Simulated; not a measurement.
# Energy of SnSe along an even scaling of the cell

System: SnSe (Pnma, 8 atoms in the cell).
Method: Kohn-Sham DFT of a periodic cell, BLYP, built-in PAW, no spin polarisation.

The 5 runs differ only in the geometry, by an even scaling of the cell at fixed fractional positions. The structure derives from an entry of the Crystallography Open Database.

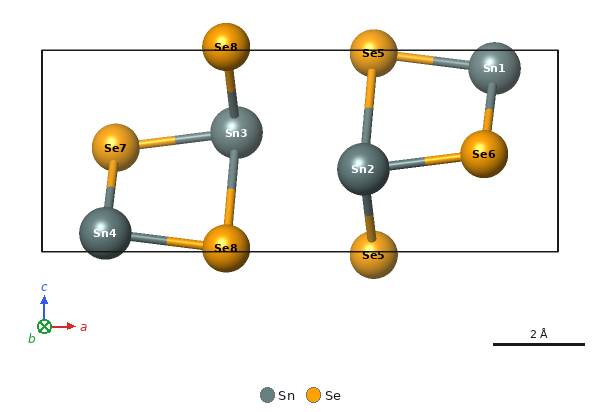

Figure 1. The structure of run 3 (ball-and-stick view of the cell of the calculation, along the b axis; atoms are numbered from 1 in the order of the input).

## Input of run 3
```yaml
crystal:
  lattice:
    - [11.42, 0.0, 0.0]
    - [0.0, 4.19, 0.0]
    - [0.0, 0.0, 4.46]
  atoms:
    - { symbol: Sn, position: [0.877, 0.75, 0.909] }
    - { symbol: Sn, position: [0.623, 0.25, 0.409] }
    - { symbol: Sn, position: [0.377, 0.75, 0.591] }
    - { symbol: Sn, position: [0.123, 0.25, 0.091] }
    - { symbol: Se, position: [0.643, 0.75, 0.984] }
    - { symbol: Se, position: [0.857, 0.25, 0.484] }
    - { symbol: Se, position: [0.143, 0.75, 0.516] }
    - { symbol: Se, position: [0.357, 0.25, 0.016] }
hamiltonian:
  xc: blyp
  pseudopotentials: { kind: paw }
kpoints:
  mp_grid: { grid: [3, 6, 6] }
scf:
  occupations: { method: fermi_dirac, width: 0.05 }
output:
  forces: true
  stress: true
  eigenvalues: true
```

Command:
```bash
dft run input.yaml --threads 2 --pin off --max-ram 5120MiB --backend cpu --events-out ev --progress --plain --runs-dir out
```

Run 4 differs from it as follows:
```diff
-    - [11.42, 0.0, 0.0]
-    - [0.0, 4.19, 0.0]
-    - [0.0, 0.0, 4.46]
+    - [11.4956313432, 0.0, 0.0]
+    - [0.0, 4.2177491531, 0.0]
+    - [0.0, 0.0, 4.4895372846]
```

## Results, with one run withheld

| run | volume per atom (Å³) | free energy per atom, from the lowest run given (meV) | pressure (GPa) | gap on the mesh (eV) |
| --- | --- | --- | --- | --- |
| 1 | 25.076 | 122.00 | 11.11 | 0.63 |
| 2 | 25.609 | 87.86 | 9.42 | 0.64 |
| 3 | 26.676 | 35.13 | 6.51 | 0.66 |
| 4 | 27.210 | ? | ? | ? |
| 5 | 27.743 | 0.00 | 4.11 | 0.69 |

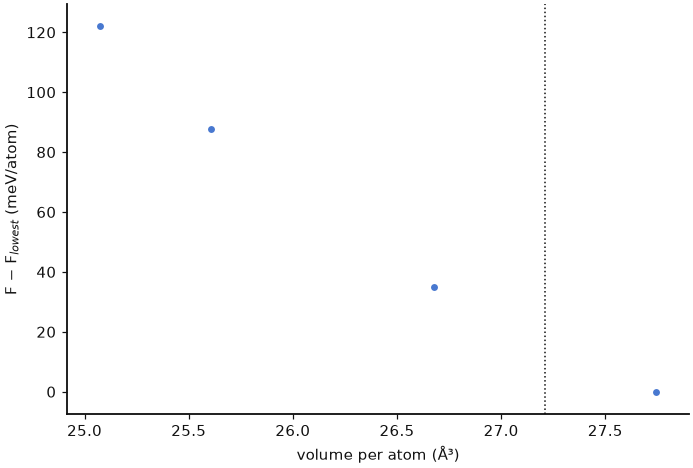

Figure 2. Free energy per atom of the runs given; the dotted line marks run 4.

What should run 4 give?

A quadratic polynomial in V^(−2/3) (the Birch–Murnaghan form), fitted to the 4 runs given, misses them by at most 0.03 meV per atom. With x = V^(−2/3) − 0.11324 Å⁻², it reads F = 54.246 + 16563 x + 8.259e+05 x² (meV per atom). At run 4 it gives 15.53 meV per atom, and the run itself gives 15.57. The slope of the fit gives a pressure −dF/dV of 5.25 GPa there, and the run prints 5.25 GPa. The fit has no minimum inside this range. The gap on the mesh goes, without turning, from 0.63 eV in run 1 to 0.69 eV in run 5; run 4 has 0.68 eV. These are gaps of this functional on this mesh, which can miss the band edges; they aren't the measured gap.

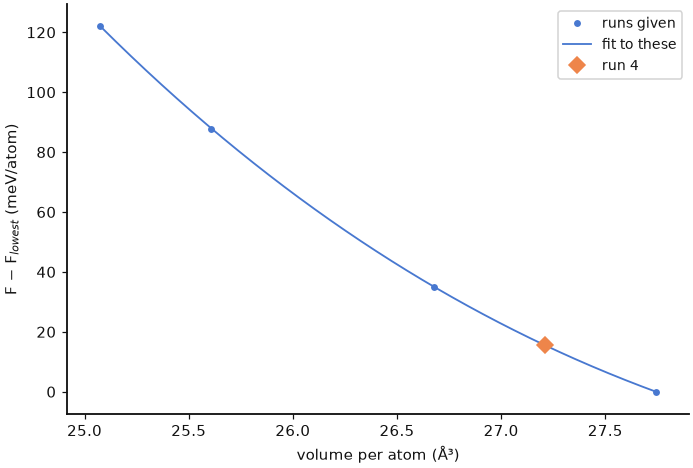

Figure 3. The fit and the withheld run.

## Output, shortened to warnings, some set-up lines, iterations and results (run 4)
```
Basis set: ecut = 420 eV, 4271 PW (Γ), exchange–correlation on 160×60×64 points (8 copies of the dense FFT grid, shifted against one another)
Symmetry: 8 space group operations
k-points: 32 of 108
Initial density: superposition of atomic densities (neutral atoms: chi_scale 0, normalization atom), corrected by the library's trained network
[...]
SCF iter   1: F=—  HF=-46086.232151 eV  |F-HF|=—  |Δ(HF+E_count)|=         —  Δρ=7.26e-3  dr2=1.31e-1  ethr=1.77e-3  ⟨swp⟩=6.8  Hψ=8728  notcnv=0  defer=6
SCF iter   2: F=—  HF=-46086.199590 eV  |F-HF|=—  |Δ(HF+E_count)|=   3.26e-2  Δρ=3.74e-3  dr2=3.51e-2  ethr=1.09e-4  ⟨swp⟩=2.0  Hψ=2950  notcnv=0  defer=142
SCF iter   3: F=—  HF=-46086.191950 eV  |F-HF|=—  |Δ(HF+E_count)|=   7.64e-3  Δρ=6.09e-4  dr2=8.68e-4  ethr=2.92e-5  ⟨swp⟩=2.2  Hψ=4339  notcnv=0  defer=78
SCF iter   4: F=—  HF=-46086.191077 eV  |F-HF|=—  |Δ(HF+E_count)|=   8.73e-4  Δρ=3.50e-4  dr2=2.03e-4  ethr=7.23e-7  ⟨swp⟩=2.0  Hψ=4080  notcnv=0  defer=78
SCF iter   5: F=—  HF=-46086.191172 eV  |F-HF|=—  |Δ(HF+E_count)|=   9.53e-5  Δρ=1.40e-4  dr2=3.16e-5  ethr=1.69e-7  ⟨swp⟩=2.0  Hψ=4080  notcnv=0  defer=78
SCF iter   6: F=—  HF=-46086.191237 eV  |F-HF|=—  |Δ(HF+E_count)|=   6.50e-5  Δρ=3.24e-5  dr2=1.62e-6  ethr=2.63e-8  ⟨swp⟩=2.7  Hψ=3860  notcnv=0  defer=78
SCF iter   7: F=-46086.191237 eV  HF=-46086.191237 eV  |F-HF|=6.61e-8  |Δ(HF+E_count)|=   3.25e-7  Δρ=5.95e-6  dr2=6.58e-8  ethr=8.33e-11  ⟨swp⟩=7.9  Hψ=11599  notcnv=0
SCF 1 converged in 7 iterations: F = -46086.191237 eV  dr2 = 6.58e-8
SCF converged after 7 iterations
Free energy (F): -46086.191237 eV
Harris-Foulkes:  -46086.191237 eV  (|F-HF|=6.61e-8)
Internal energy: -46086.191202 eV  (E = F + TS)
E sigma→0 (E₀):  -46086.191219 eV
Entropy (-TS):   -0.000035 eV (-0.004 meV/atom)
Fermi energy:    9.409344 eV
--- Per-component energies (eV) ---
  E_band       = -1858.383040
  E_kinetic    = 1225.738164
  E_local      = -13422.414838  (includes V_loc(G=0)·N_el)
  E_nonlocal   = -2529.318235
  E_hartree    = 7071.896324
  E_xc         = -1937.885017
  E_vxc        = -766.425042  (∫ρ·V_xc dr)
  E_paw        = -24302.331513  (= ΣΔE_a)
  E_vpaw       = -509.763151  (= ΣTr[D̂ρ^β])
  E_aug_tail   = -0.002409  (compensation charges beyond the density's cutoff)
  E_ewald      = -12192.413991
  E_core_change = 0.540313  (= ΣΔE_core)
  E_smearing   = -0.000035  (= −TS)
  E_closure    = 0.000000  (closes the sum)
  Σ components = -46086.191237   (vs F -46086.191237, Δ=0.00e0)
--- Forces (eV/Å), atoms counted from 1 ---
  atom   1  Sn     0.24565692     0.00000000    -0.07349453
  atom   2  Sn    -0.24565692     0.00000000    -0.07349453
  atom   3  Sn     0.24565692    -0.00000000     0.07349453
  atom   4  Sn    -0.24565692    -0.00000000     0.07349453
  atom   5  Se    -0.21844374    -0.00000000     0.05761599
  atom   6  Se     0.21844374    -0.00000000     0.05761599
  atom   7  Se    -0.21844374     0.00000000    -0.05761599
  atom   8  Se     0.21844374     0.00000000    -0.05761599
  max |Σ_I F_I| component: 3.47e-17 eV/Å
--- Stress (GPa, compression-positive) ---
        7.109690       0.000000      -0.000000
        0.000000       4.462912      -0.000000
       -0.000000      -0.000000       4.191468
  P = ⅓ Tr σ = 5.2547 GPa (52.547 kbar)
```

Notes: Points of doubt noted for this run: forces on files of another functional.

Cost: 5 timed runs behind this (BLYP single point; inputs of 8 atoms) took 17 to 18 s of wall time each (median 17 s), on 2 threads of Arm Neoverse V1. The hosts were shared, so the times are rough. The program was a development build.
